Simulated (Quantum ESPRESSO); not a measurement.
# Ni: projected density-of-states run (part 1 of 2)

Ni (1 atom in the cell), computed with Kohn-Sham DFT of a periodic cell, WC, GBRV 1.5 PBE (Quantum ESPRESSO 7.5).

The structure derives from a Materials Project entry.

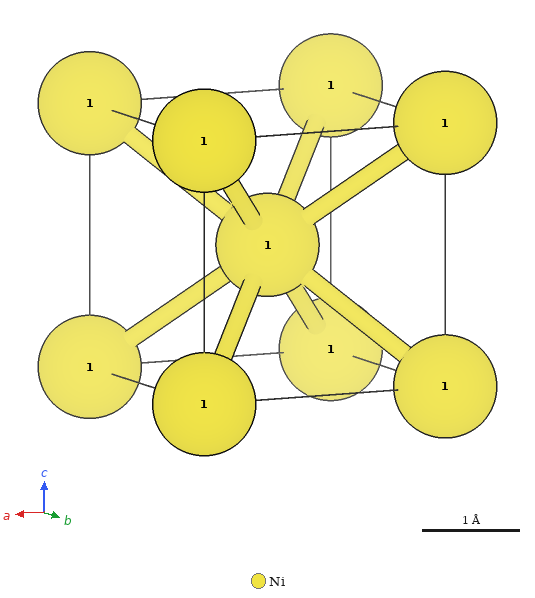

Figure 1. The structure (ball-and-stick view of the cell 2 times as large as that of the calculation, set on its symmetry axes, seen at an oblique angle; atoms are numbered from 1 in the order of the input). Near neighbours in the crystal (not all of them lie inside the picture): Ni has 8 Ni at 2.40 Å.

## Key numbers

- outcome: converged
- space group (tolerance 0.01 Å): Im-3m (229)
- electrons treated: 18
- free energy: −4668.3573 eV
- Fermi energy: 18.155 eV
- gap on the k-point mesh: none (metallic)
- net moment of the cell: 0.63 μB
- integrated absolute moment: 0.69 μB
- pressure: −1.79 GPa
- largest force (length of the vector): under 0.001 eV/Å
- hardware: 1 thread of Arm Neoverse V1, 24 GiB of memory available, shared host
- wall time: 3 min
- peak memory: 0.29 GiB

## Remarks

Also noted for this run: potentials made for another functional. Points of doubt noted for this run: potentials made for another functional.

## Input file
```
&CONTROL
  calculation = 'scf'
  prefix = 'pwscf'
  outdir = './tmp'
  pseudo_dir = './pseudo'
  tprnfor = .true.
  tstress = .true.
  disk_io = 'low'
/
&SYSTEM
  ibrav = 0
  A = 2.3966655
  nat = 1
  ntyp = 1
  ecutwfc = 45
  ecutrho = 360
  nbnd = 36
  input_dft = 'wc'
  occupations = 'smearing'
  smearing = 'mp'
  degauss = 0.01469973
  noncolin = .true.
  starting_magnetization(1) = 0.0556
  angle1(1) = 90
  angle2(1) = 0
/
&ELECTRONS
  conv_thr = 2d-10
  electron_maxstep = 120
  mixing_beta = 0.3
/
ATOMIC_SPECIES
Ni    58.6934 ni_pbe_v1.4.uspp.F.UPF
CELL_PARAMETERS alat
  -0.5773502685    0.5773502685    0.5773502685
   0.5773502685   -0.5773502685    0.5773502685
   0.5773502685    0.5773502685   -0.5773502685
ATOMIC_POSITIONS alat
Ni     0.0000000000    0.0000000000    0.0000000000
K_POINTS automatic
13 13 13 0 0 0
```

## File pp_density.in
```
&INPUTPP
  prefix = 'pwscf'
  outdir = './tmp'
  filplot = 'density.dat'
  plot_num = 0
/
&PLOT
  nfile = 1
  filepp(1) = 'density.dat'
  iflag = 3
  output_format = 6
  fileout = 'density.cube'
/
```

## File pp_potential.in
```
&INPUTPP
  prefix = 'pwscf'
  outdir = './tmp'
  filplot = 'potential.dat'
  plot_num = 11
/
&PLOT
  nfile = 1
  filepp(1) = 'potential.dat'
  iflag = 3
  output_format = 6
  fileout = 'potential.cube'
/
```

## File nscf.in
```
&CONTROL
  calculation = 'nscf'
  prefix = 'pwscf'
  outdir = './tmp'
  pseudo_dir = './pseudo'
  disk_io = 'low'
/
&SYSTEM
  ibrav = 0
  A = 2.3966655
  nat = 1
  ntyp = 1
  ecutwfc = 45
  ecutrho = 360
  nbnd = 36
  input_dft = 'wc'
  occupations = 'tetrahedra_opt'
  noncolin = .true.
  starting_magnetization(1) = 0.0556
  angle1(1) = 90
  angle2(1) = 0
/
&ELECTRONS
  conv_thr = 1d-08
  electron_maxstep = 120
  mixing_beta = 0.3
/
ATOMIC_SPECIES
Ni    58.6934 ni_pbe_v1.4.uspp.F.UPF
CELL_PARAMETERS alat
  -0.5773502685    0.5773502685    0.5773502685
   0.5773502685   -0.5773502685    0.5773502685
   0.5773502685    0.5773502685   -0.5773502685
ATOMIC_POSITIONS alat
Ni     0.0000000000    0.0000000000    0.0000000000
K_POINTS automatic
20 20 20 0 0 0
```

## File projwfc.in
```
&PROJWFC
  prefix = 'pwscf'
  outdir = './tmp'
  filpdos = 'p'
  Emin = 3
  Emax = 28
  DeltaE = 0.05
/
```

Launch command:
```bash
OMP_NUM_THREADS=1 pw.x -in pw.in > pw.out
OMP_NUM_THREADS=1 pp.x -in pp_density.in > pp_density.out
OMP_NUM_THREADS=1 pp.x -in pp_potential.in > pp_potential.out
OMP_NUM_THREADS=1 pw.x -in nscf.in > nscf.out
OMP_NUM_THREADS=1 projwfc.x -in projwfc.in > projwfc.out
```

## Output
```
This program is part of the open-source Quantum ESPRESSO suite
     for quantum simulation of materials; please cite
         "P. Giannozzi et al., J. Phys.:Condens. Matter 21 395502 (2009);
         "P. Giannozzi et al., J. Phys.:Condens. Matter 29 465901 (2017);
         "P. Giannozzi et al., J. Chem. Phys. 152 154105 (2020);
          URL
     in publications or presentations arising from this work. More details at

     IMPORTANT: XC functional enforced from input :
     Exchange-correlation= WC
                           (   1   4  11   4   0   0   0)
     Any further DFT definition will be discarded
     Please, verify this is what you really want

     Fixed quantization axis for GGA:     1.000000    0.000000    0.000000
     Message from routine setup:
     using ibrav=0 with symmetry is DISCOURAGED, use correct ibrav instead

     G-vector sticks info
     --------------------
     sticks:   dense  smooth     PW     G-vecs:    dense   smooth      PW
     Sum         553     277     99                 8247     2899     627

     Using Slab Decomposition

     bravais-lattice index     =            0
     lattice parameter (alat)  =       4.5290  a.u.
     unit-cell volume          =      71.5150 (a.u.)^3
     number of atoms/cell      =            1
     number of atomic types    =            1
     number of electrons       =        18.00
     number of Kohn-Sham states=           36
     kinetic-energy cutoff     =      45.0000  Ry
     charge density cutoff     =     360.0000  Ry
     scf convergence threshold =      2.0E-10
     mixing beta               =       0.3000
     number of iterations used =            8  plain     mixing
     Exchange-correlation= WC
                           (   1   4  11   4   0   0   0)
     Noncollinear calculation without spin-orbit

     celldm(1)=   4.529041  celldm(2)=   0.000000  celldm(3)=   0.000000
     celldm(4)=   0.000000  celldm(5)=   0.000000  celldm(6)=   0.000000

     crystal axes: (cart. coord. in units of alat)
               a(1) = (  -0.577350   0.577350   0.577350 )
               a(2) = (   0.577350  -0.577350   0.577350 )
               a(3) = (   0.577350   0.577350  -0.577350 )

     reciprocal axes: (cart. coord. in units 2 pi/alat)
               b(1) = (  0.000000  0.866025  0.866025 )
               b(2) = (  0.866025  0.000000  0.866025 )
               b(3) = (  0.866025  0.866025  0.000000 )

     PseudoPot. # 1 for Ni read from file:
     ni_pbe_v1.4.uspp.F.UPF
     Pseudo is Ultrasoft + core correction, Zval = 18.0
     Generated by new atomic code, or converted to UPF format
     Using radial grid of  865 points,  6 beta functions with:
                l(1) =   0
                l(2) =   0
                l(3) =   1
                l(4) =   1
                l(5) =   2
                l(6) =   2
     Q(r) pseudized with 10 coefficients,  rinner =    0.980   0.980   0.980
                                                       0.980   0.980

     atomic species   valence    mass     pseudopotential
     Ni               18.00    58.69340     Ni( 1.00)

     16 Sym. Ops., with inversion, found

   Cartesian axes

     site n.     atom                  positions (alat units)
         1        Ni     tau(   1) = (   0.0000000   0.0000000   0.0000000  )

     number of k points=   196  Methfessel-Paxton smearing, width (Ry)=  0.0147

     Number of k-points >= 100: set verbosity='high' to print them.

     Dense  grid:     8247 G-vectors     FFT dimensions: (  27,  27,  27)

     Smooth grid:     2899 G-vectors     FFT dimensions: (  20,  20,  20)

     Check: negative core charge=   -0.000008
     Generating pointlists ...
     new r_m :   0.4125 (alat units)  1.8682 (a.u.) for type    1

     Initial potential from superposition of free atoms

     starting charge      16.0000, renormalised to      18.0000

 ==============================================================================
     atom number    1 relative position :    0.0000   0.0000   0.0000
     charge :    17.594899  (integrated on a sphere of radius 0.412)
     magnetization :          0.978276    0.000000    0.000000
     magnetization/charge:    0.055600    0.000000    0.000000
     polar coord.: r, theta, phi [deg] :     0.978276   90.000000    0.000000

 ==============================================================================
     Starting wfcs are   26 randomized atomic wfcs +   10 random wfcs

     Self-consistent Calculation

     iteration #  1     ecut=    45.00 Ry     beta= 0.30
     Davidson diagonalization with overlap
     ethr =  1.00E-02,  avg # of iterations =  5.5

     total energy              =    -337.15944529 Ry
     estimated scf accuracy    <      30.39938279 Ry

     total magnetization       =     0.43    -0.00    -0.00 Bohr mag/cell
     absolute magnetization    =     0.43 Bohr mag/cell

     iteration #  2     ecut=    45.00 Ry     beta= 0.30
     Davidson diagonalization with overlap
     ethr =  1.00E-02,  avg # of iterations =  2.6

     total energy              =    -342.94917272 Ry
     estimated scf accuracy    <       0.80881758 Ry

     total magnetization       =     0.45     0.00     0.00 Bohr mag/cell
     absolute magnetization    =     0.52 Bohr mag/cell

     iteration #  3     ecut=    45.00 Ry     beta= 0.30
     Davidson diagonalization with overlap
     ethr =  4.49E-03,  avg # of iterations =  1.3

     total energy              =    -343.10592459 Ry
     estimated scf accuracy    <       0.04199079 Ry

     total magnetization       =     0.66     0.00    -0.00 Bohr mag/cell
     absolute magnetization    =     0.71 Bohr mag/cell

     iteration #  4     ecut=    45.00 Ry     beta= 0.30
     Davidson diagonalization with overlap
     ethr =  2.33E-04,  avg # of iterations =  2.2

     total energy              =    -343.11337682 Ry
     estimated scf accuracy    <       0.01803971 Ry

     total magnetization       =     0.62     0.00    -0.00 Bohr mag/cell
     absolute magnetization    =     0.68 Bohr mag/cell

     iteration #  5     ecut=    45.00 Ry     beta= 0.30
     Davidson diagonalization with overlap
     ethr =  1.00E-04,  avg # of iterations =  2.0

     total energy              =    -343.11710979 Ry
     estimated scf accuracy    <       0.00263480 Ry

     total magnetization       =     0.64     0.00     0.00 Bohr mag/cell
     absolute magnetization    =     0.70 Bohr mag/cell

     iteration #  6     ecut=    45.00 Ry     beta= 0.30
     Davidson diagonalization with overlap
     ethr =  1.46E-05,  avg # of iterations =  2.3

     total energy              =    -343.11784458 Ry
     estimated scf accuracy    <       0.00093805 Ry

     total magnetization       =     0.63    -0.00     0.00 Bohr mag/cell
     absolute magnetization    =     0.69 Bohr mag/cell

     iteration #  7     ecut=    45.00 Ry     beta= 0.30
     Davidson diagonalization with overlap
     ethr =  5.21E-06,  avg # of iterations =  1.2

     total energy              =    -343.11793258 Ry
     estimated scf accuracy    <       0.00003276 Ry

     total magnetization       =     0.63     0.00     0.00 Bohr mag/cell
     absolute magnetization    =     0.69 Bohr mag/cell

     iteration #  8     ecut=    45.00 Ry     beta= 0.30
     Davidson diagonalization with overlap
     ethr =  1.82E-07,  avg # of iterations =  1.3

     total energy              =    -343.11792816 Ry
     estimated scf accuracy    <       0.00001879 Ry

     total magnetization       =     0.63     0.00     0.00 Bohr mag/cell
     absolute magnetization    =     0.69 Bohr mag/cell

     iteration #  9     ecut=    45.00 Ry     beta= 0.30
     Davidson diagonalization with overlap
     ethr =  1.04E-07,  avg # of iterations =  1.0

     total energy              =    -343.11793000 Ry
     estimated scf accuracy    <       0.00000051 Ry

     total magnetization       =     0.63    -0.00    -0.00 Bohr mag/cell
     absolute magnetization    =     0.69 Bohr mag/cell

     iteration # 10     ecut=    45.00 Ry     beta= 0.30
     Davidson diagonalization with overlap
     ethr =  2.84E-09,  avg # of iterations =  1.1

     total energy              =    -343.11793007 Ry
     estimated scf accuracy    <       0.00000002 Ry

     total magnetization       =     0.63    -0.00     0.00 Bohr mag/cell
     absolute magnetization    =     0.69 Bohr mag/cell

     iteration # 11     ecut=    45.00 Ry     beta= 0.30
     Davidson diagonalization with overlap
     ethr =  8.64E-11,  avg # of iterations =  1.4

     total energy              =    -343.11793008 Ry
     estimated scf accuracy    <          5.7E-10 Ry

     total magnetization       =     0.63     0.00     0.00 Bohr mag/cell
     absolute magnetization    =     0.69 Bohr mag/cell

     iteration # 12     ecut=    45.00 Ry     beta= 0.30
     Davidson diagonalization with overlap
     ethr =  3.18E-12,  avg # of iterations =  2.0

 ==============================================================================
     atom number    1 relative position :    0.0000   0.0000   0.0000
     charge :    16.520148  (integrated on a sphere of radius 0.412)
     magnetization :          0.659119   -0.000000   -0.000000
     magnetization/charge:    0.039898   -0.000000   -0.000000
     polar coord.: r, theta, phi [deg] :     0.659119   90.000000   -0.000000

 ==============================================================================

     End of self-consistent calculation

     Number of k-points >= 100: set verbosity='high' to print the bands.

     the Fermi energy is    18.1548 ev

!    total energy              =    -343.11793009 Ry
     estimated scf accuracy    <          5.9E-11 Ry
     smearing contrib. (-TS)   =       0.00005671 Ry
     internal energy E=F+TS    =    -343.11798680 Ry

     The total energy is F=E-TS. E is the sum of the following terms:
     one-electron contribution =    -188.26196791 Ry
     hartree contribution      =     106.01050309 Ry
     xc contribution           =     -35.40145300 Ry
     ewald contribution        =    -225.46506898 Ry

     total magnetization       =     0.63     0.00     0.00 Bohr mag/cell
     absolute magnetization    =     0.69 Bohr mag/cell

     convergence has been achieved in  12 iterations

     Forces acting on atoms (cartesian axes, Ry/au):

     atom    1 type  1   force =     0.00000000    0.00000000    0.00000000

     Total force =     0.000000     Total SCF correction =     0.000000

     Computing stress (Cartesian axis) and pressure

          total   stress  (Ry/bohr**3)                   (kbar)     P=      -17.90
  -0.00012167   0.00000000   0.00000000          -17.90        0.00        0.00
   0.00000000  -0.00012167   0.00000000            0.00      -17.90        0.00
   0.00000000   0.00000000  -0.00012167            0.00        0.00      -17.90

=------------------------------------------------------------------------------=
   JOB DONE.
=------------------------------------------------------------------------------=
```
